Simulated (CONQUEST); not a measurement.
# Energy of LiH along an even scaling of the cell

System: LiH (4 atoms in the cell).
Method: Kohn-Sham DFT of a periodic cell, PBEsol, PseudoDojo NC PBEsol, no spin polarisation (CONQUEST 1.3).

The 7 runs differ only in the geometry, by an even scaling of the cell at fixed fractional positions. The structure derives from an entry of the Crystallography Open Database.

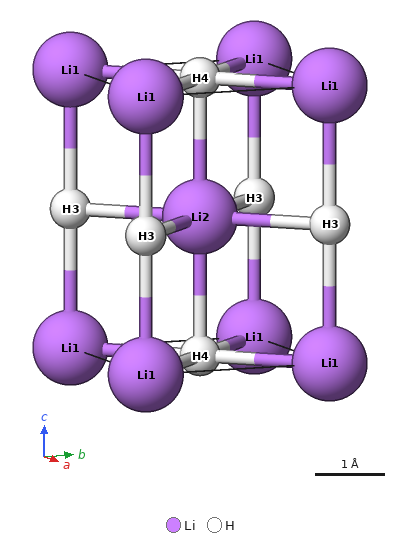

Figure 1. The structure of run 4 (ball-and-stick view of the cell of the calculation, seen slightly off an axis; atoms are numbered from 1 in the order of the input). An atom can appear more than once, as a periodic image.

### Input of run 4
```
IO.Title LiH
IO.Coordinates coords.dat
IO.FractionalAtomicCoords T
IO.Iprint 2
IO.Iprint_init 1
General.NumberOfSpecies 2
General.PseudopotentialType hamann
AtomMove.TypeOfRun static
AtomMove.FullStress T
Grid.PointsAlongX 32
Grid.PointsAlongY 32
Grid.PointsAlongZ 40
DM.SolutionMethod diagon
Diag.MPMesh T
Diag.GammaCentred T
Diag.MPMeshX 9
Diag.MPMeshY 9
Diag.MPMeshZ 7
Diag.kT 0.00183747
minE.SCTolerance 1e-6
SC.MaxIters 100
IO.AtomChargeOutput T
%block ChemicalSpeciesLabel
1 6.940 Li
2 1.010 H
%endblock
```

Command:
```bash
OMP_NUM_THREADS=1 Conquest
```

Lattice vectors (Å) and fractional positions of run 4:
```
   2.880399    0.000000    0.000000
   0.000000    2.880399    0.000000
   0.000000    0.000000    4.073500
Li  0.000000  0.000000  0.000000
Li  0.500000  0.500000  0.500000
H   0.000000  0.000000  0.500000
H   0.500000  0.500000  0.000000
```

Run 5 has the same physical settings and fractional positions; its lattice vectors (Å) are:
```
   2.899476    0.000000    0.000000
   0.000000    2.899476    0.000000
   0.000000    0.000000    4.100478
```

### Results, with one run withheld

| run | volume per atom (Å³) | free energy per atom, from the lowest run given (meV) | pressure (GPa) | gap on the mesh (eV) |
| --- | --- | --- | --- | --- |
| 1 | 7.942 | 0.00 | 0.27 | 2.76 |
| 2 | 8.111 | 0.15 | −0.55 | 2.77 |
| 3 | 8.280 | 1.07 | −1.18 | 2.79 |
| 4 | 8.449 | 2.63 | −1.77 | 2.81 |
| 5 | 8.618 | ? | ? | ? |
| 6 | 8.787 | 7.65 | −2.89 | 2.84 |
| 7 | 8.956 | 10.95 | −3.35 | 2.85 |

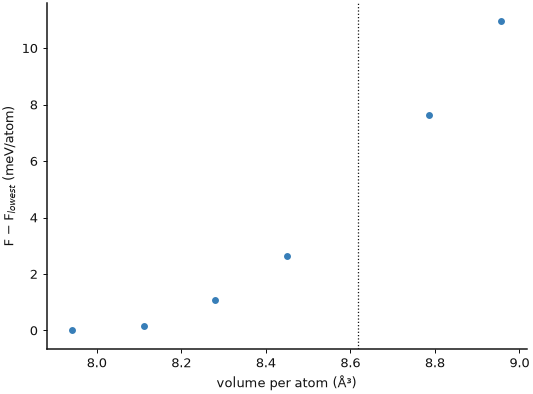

Figure 2. Free energy per atom of the runs given; the dotted line marks run 5.

What should run 5 give?

A cubic polynomial in V^(−2/3) (the Birch–Murnaghan form), fitted to the 6 runs given, misses them by at most 0.01 meV per atom. With x = V^(−2/3) − 0.24184 Å⁻², it reads F = 2.2019 − 542.17 x + 33244 x² − 49938 x³ (meV per atom). At run 5 it gives 4.86 meV per atom, and the run itself gives 4.84. The slope of the fit gives a pressure −dF/dV of −2.38 GPa there, and the run prints −2.41 GPa. The fit has its minimum at 7.993 Å³ per atom, where V d²F/dV² gives 35.7 GPa: the bulk modulus at this level, since symmetry fixes the shape and the positions. The gap on the mesh goes, without turning, from 2.76 eV in run 1 to 2.85 eV in run 7; run 5 has 2.82 eV. These are gaps of this functional on this mesh, which can miss the band edges; they aren't the measured gap.

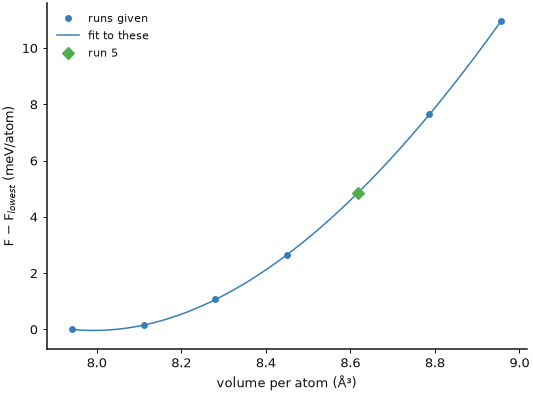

Figure 3. The fit and the withheld run.

### Some lines of the output (run 5)
```
[...]
      Using Fermi-Dirac smearing
          DFT Total Energy                 :       -15.504036442291829 Ha
          DFT Total Energy                 :       -15.510075001576640 Ha
          DFT Total Energy                 :       -15.510720747113641 Ha
          DFT Total Energy                 :       -15.510721781642062 Ha
          DFT Total Energy                 :       -15.510721760675153 Ha
          DFT Total Energy                 :       -15.510721798772877 Ha
      |* DFT total energy        =       -15.510721798772877 Ha
    force: Average pressure:     -2.40739447 GPa
```

Notes: With a small basis of atomic orbitals these values can differ much from converged plane-wave results.

Timing: 7 timed runs behind this (PBEsol equation of state) took 31 to 39 s of wall time each (median 37 s), on one thread of AMD EPYC 9R45 (Zen 5). The hosts were shared with other jobs.
